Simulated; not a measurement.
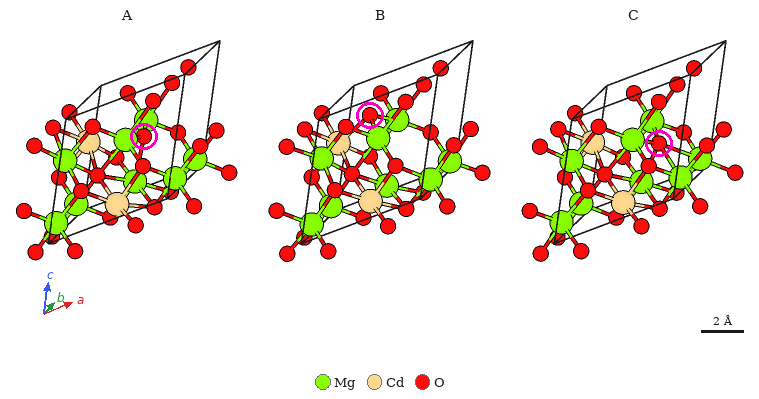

3 geometries from a converged minimum-energy path of a defect cell of composition Mg₆Cd₂O₇ (cell charge +2) with an O vacancy (15 atoms in the cell), shuffled. Style: ball-and-stick. Shown: the reduced simulation cell (origin moved), slightly off an axis. The moving atom is ringed, with any periodic copies. Lengths and directions refer to the drawn axes. Bonds to atoms that aren't drawn are left out.

Theory: DFT PBEsol, scalar-relativistic, plane waves, PAW. Set-up: plane-wave cutoff 420 eV; k-point mesh 4 × 4 × 4; Gaussian smearing 0.05 eV; 5 movable images; climbing image; force threshold 0.05 eV/Å; iteration limit 60.

### One of them is the converged climbing image. Which?

B. In order along the path, whose images run from 0 to 6: C (image 1, +0.23 eV), A (image 2, +0.78 eV), B (image 5, +1.60 eV). It is a vacancy jump: a nearby atom moves into the empty site and leaves its own site empty. An O atom travels furthest, 3.11 Å from end to end, along [−1 0 1], on a straight line. At the highest image its nearest neighbour (Mg) is 2.01 Å away, against 2.20 Å at the start, and the surrounding atoms stand up to 0.15 Å off the mean of their end positions.

Limits of the set-up: the periodic images lie only 6.2 Å apart, so the values are limited by the cell's size; the cell is charged, on a uniform background, and energies carry no finite-size correction.

Time and hardware: the PBEsol path search behind this (15 atoms in its input) took 11 min of wall time on 4 threads of Arm Neoverse V1, with a peak memory of 2.3 GiB. The command was `dft run input.yaml --threads 4 --pin off --max-ram 9216MiB --backend cpu --events-out ev --progress --plain --runs-dir out`. The host was shared, so the time is rough. The program was a development build.
